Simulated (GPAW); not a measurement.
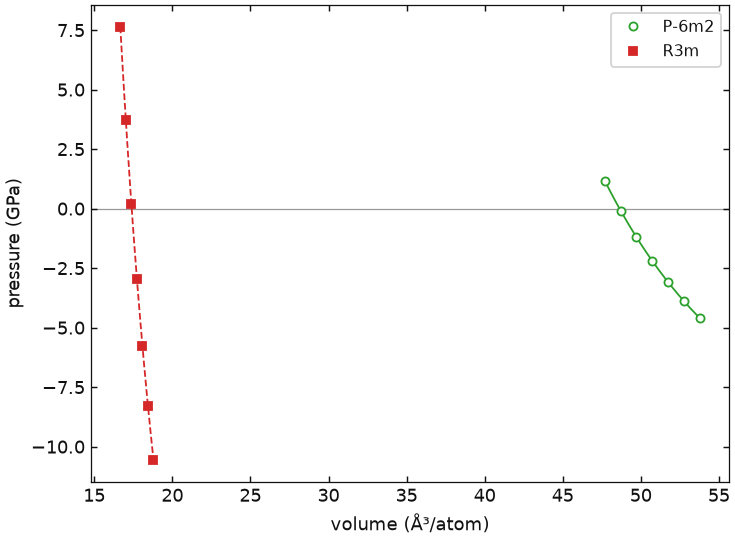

The figure shows the pressure against volume, with one curve for each structure, for MoS₂.

Method: PAW DFT in plane waves, on a grid or in atomic orbitals, no spin polarisation; energies at scaled volumes of the given cell, shape and fractions fixed, counted from the fit's minimum, third-order Birch-Murnaghan fit (GPAW 26.7.0). Level: LDA.

- occupations: Fermi–Dirac
- smearing width: 0.05 eV
- potentials: GPAW PAW data sets (gpaw data 1.2.1)
- wave cutoff: 600 eV

Settings that differ: P-6m2: k mesh 8×8×2; R3m: k mesh 7×7×7.

The numbers behind the figure:

P-6m2:
```tsv
volume (Å³/atom)	pressure (GPa)
47.69	1.17
48.71	-0.08
49.72	-1.20
50.73	-2.20
51.75	-3.09
52.76	-3.89
53.78	-4.60
```

R3m:
```tsv
volume (Å³/atom)	pressure (GPa)
16.66	7.65
17.02	3.73
17.37	0.21
17.73	-2.94
18.08	-5.76
18.44	-8.29
18.79	-10.56
```

Limits of the calculation: the atomic fractions, and in a volume scan the shape, are frozen while scaling, which makes layered, chain and framework solids too stiff.

Run times: of two timed runs behind this (LDA equation of state; inputs of 3 atoms), the shorter took 99 s of wall time and the longer 4.7 min, on 1 to 4 threads or MPI ranks of Arm Neoverse V2 or Intel Xeon 6975P-C (Granite Rapids). The hosts were shared, so the times are rough.
